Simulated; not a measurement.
Here is a crystal structure:

```
CELL_PARAMETERS angstrom
2.96089 0.00000 0.00000
0.00000 2.96089 0.00000
0.00000 0.00000 3.85169
ATOMIC_POSITIONS crystal
Hg 0.00000 0.00000 0.00000
Pt 0.50000 0.50000 0.50000
```

Give a crystallographic description of this input.

Its composition is HgPt. It belongs to space group P4/mmm (No. 123) and has a primitive tetragonal lattice. Its structure type: CuAu (L1₀) type. Counting shared atoms by their share gives 1 Hg, 1 Pt, or 2 atoms. Around each Hg lie eight Pt and four Hg in a cuboctahedral arrangement (2.84 Å to Pt, 2.96 Å to Hg). The coordination shell of Pt holds eight Hg and four Pt in a cuboctahedral arrangement (2.84 Å to Hg, 2.96 Å to Pt). The bonds build a three-dimensional framework.

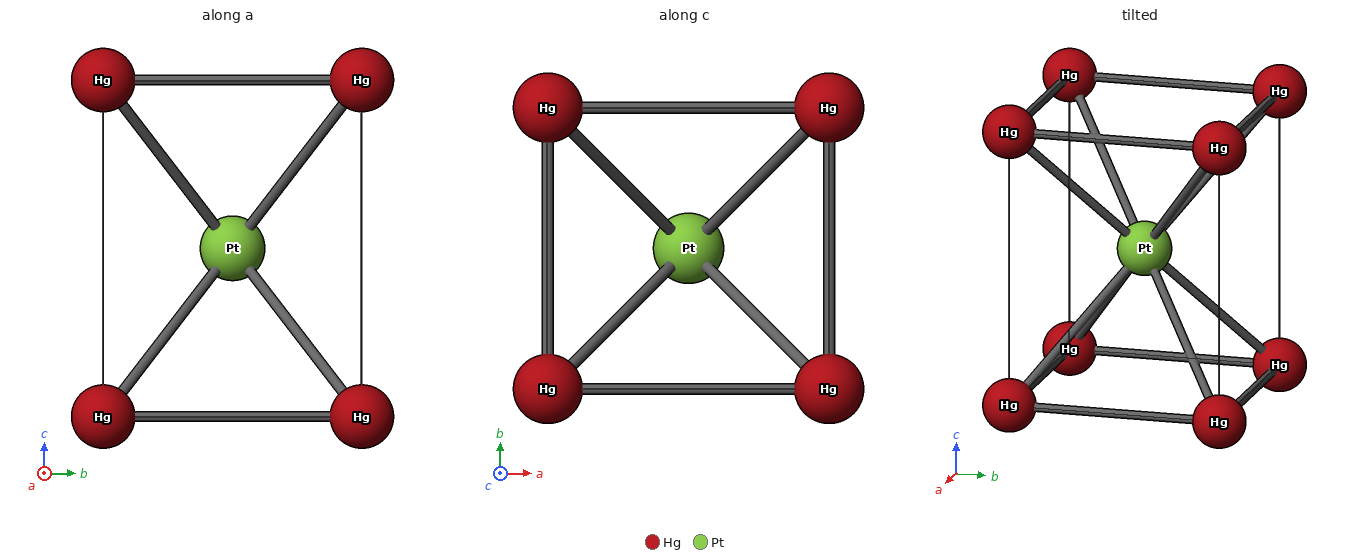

Shown here is a ball-and-stick view of the crystal, taken along the a axis, along the c axis and slightly off an axis. Atoms at the boundary of the conventional unit cell (the box) are drawn once for each face, edge or corner they touch.

The structure was taken from a structure as deposited in the Crystallography Open Database. It was relaxed with DFT PBEsol, scalar-relativistic, plane waves, PAW under a constraint or pressure on the cell, so some stress remains.

The run behind this (2 atoms in its input) needed 25 s of wall time on one thread (processor not recorded). The program was a development build.
